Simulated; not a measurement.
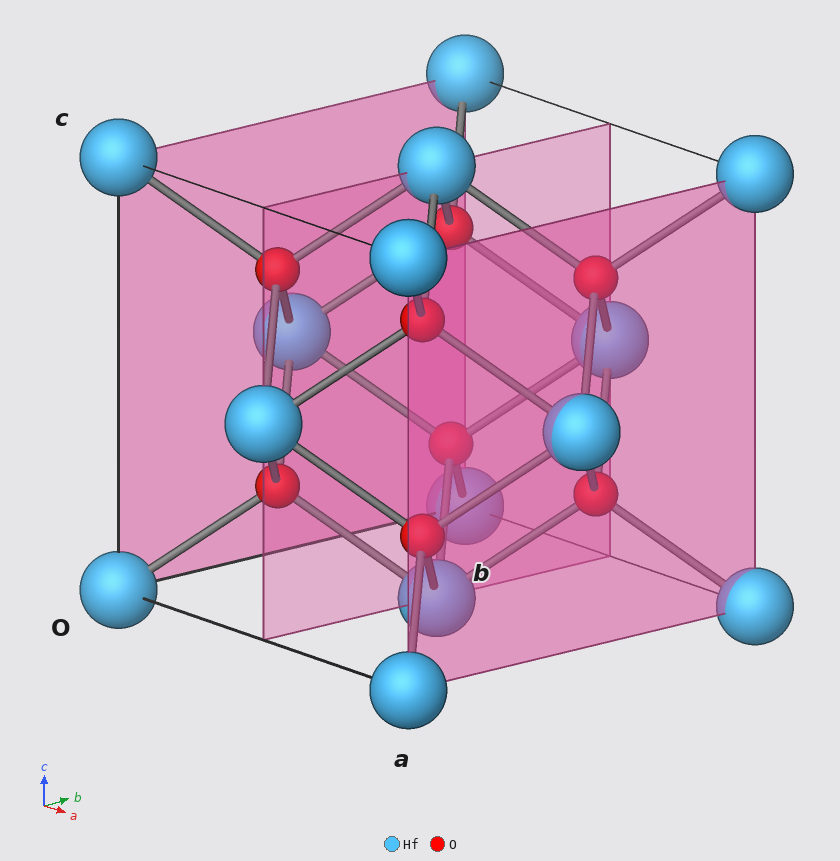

Every member of one family of equally spaced planes, hx + ky + lz = a whole number, that cuts the unit cell is shaded (one member passes through the origin O). Crystal: HfO2, a calculation's input that goes back to an entry of the Crystallography Open Database (an earlier step may have relaxed or displaced it). Geometry calculated from the standardised cell; symmetry tolerance 0.002 Å.

a = 5.058 Å, b = 5.058 Å, c = 5.058 Å, α = 90.00°, β = 90.00°, γ = 90.00°.

Q: Which (hkl) family is drawn?

A: (2 0 0); the opposite sign names the same planes. The member next to the origin meets the axes a at 1/2, b never, c never.

Q: What is the spacing?

A: d = 2.529 Å.

Q: Which atoms of the cell lie in these planes (within 0.03 Å)?

A: all 4 Hf.

Q: The space group is Fm-3m, No. 225. How many reflections hkl are equivalent to this one (itself included), and does it occur?

A: 6 reflections are equivalent in the Laue class m-3m. The space group allows the reflection.

The run behind this (3 atoms in its input) needed 4.1 s on 2 threads of Arm Neoverse V1, with a peak memory of 0.29 GiB. The host was shared with other jobs. The program was a development build.
